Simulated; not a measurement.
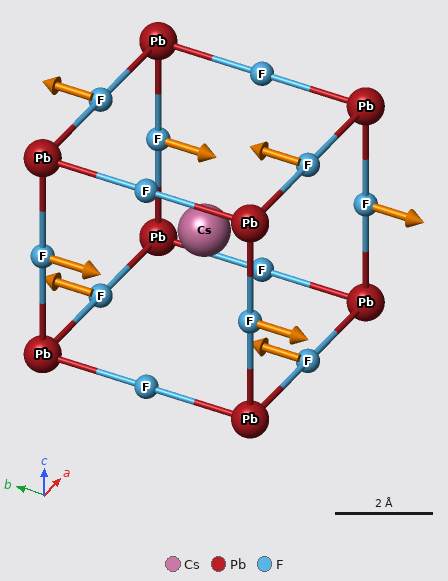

One vibrational mode of crystalline CsPbF$_{3}$ at the zone centre. Displacements are drawn as orange arrows; their common scale and sign are arbitrary. The picture is a ball-and-stick view of the cell of the calculation, seen from a free direction. Only the shorter bonds are drawn.

All numbers below come from an electronic-structure code, DFT PBE, scalar-relativistic, plane waves, PAW. Settings: plane-wave cutoff 420 eV; k-point mesh 6 × 6 × 6; occupations gaussian; smearing width 0.05 eV; no spin polarisation.

Frequencies are those without the non-analytic (LO–TO) term.

**Give the symmetry, activity and frequency of this mode.**

This is the T₂u mode (triply degenerate; one member of the set is drawn) at 47 cm⁻¹, optical level 2 of 4, counted from below (1 lower level is imaginary, so the structure is unstable), silent by symmetry (neither infrared- nor Raman-active). The Cs and Pb atoms stay at rest; atoms of one kind move against one another, with no net shift of their sublattice.

Cost: the PBE phonon run behind this took 25 s on 2 threads of Arm Neoverse V1, with a peak memory of 0.49 GiB. Launch command: `dft run input.yaml --threads 2 --pin off --max-ram 5120MiB --backend cpu --events-out ev --progress --plain --runs-dir out`. The host was shared, so the time is rough. The program was a development build.
